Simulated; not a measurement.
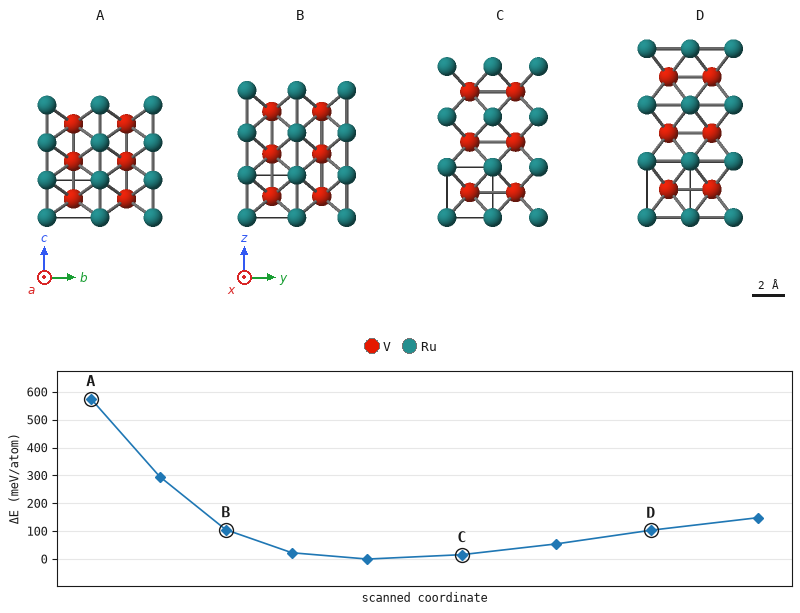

A scan of crystalline VRu (Pm-3m) along one coordinate. x, y and z are the Cartesian axes of the input. Style: ball-and-stick. Shown: the cell of the calculation, repeated 2 × 2 × 3 with one cell outlined, along the a axis.

The calculation used an electronic-structure code, DFT PBEsol, scalar-relativistic, plane waves, PAW. Settings: plane-wave cutoff 420 eV; k-point mesh 18 × 18 × 18; occupations gaussian; smearing width 0.15 eV; collinear spin. Energies (free energies at the smearing named) are counted from the cell as listed in its source, which wasn't relaxed.

Question: Which coordinate changes from frame to frame?

Answer: The ratio of the cell's length along z to its lengths across, counted as 1 for the reference, is changed at fixed volume (a tetragonal or Bain path), with the atoms kept at their fractional coordinates. In the frames the relative ratio is 0.707 (A), 0.85 (B), 1.10 (C), 1.30 (D). Of the computed points the lowest is at the relative ratio 1.00, 0 meV/atom. The end points stand at 576 meV/atom (0.707) and 149 meV/atom (1.414). The unrelaxed reference is under a pressure of −7.2 GPa. The distortion takes the space group from Pm-3m to P4/mmm. At the relative ratio 1.414 the cell of the drawing goes a 3.000 → 2.673 Å, b 3.000 → 2.673 Å, c 3.000 → 3.779 Å.

Timing: 9 of the runs behind this (PBEsol single point; inputs of 2 atoms) took 41 s to 2.4 min of wall time each (median 2.2 min), on one thread of Arm Neoverse V1. Launch command: `dft run input.yaml --threads 1 --pin off --max-ram 2560MiB --backend cpu --events-out ev --progress --plain --runs-dir out`. The hosts were shared, so the times are rough. The program was a development build.
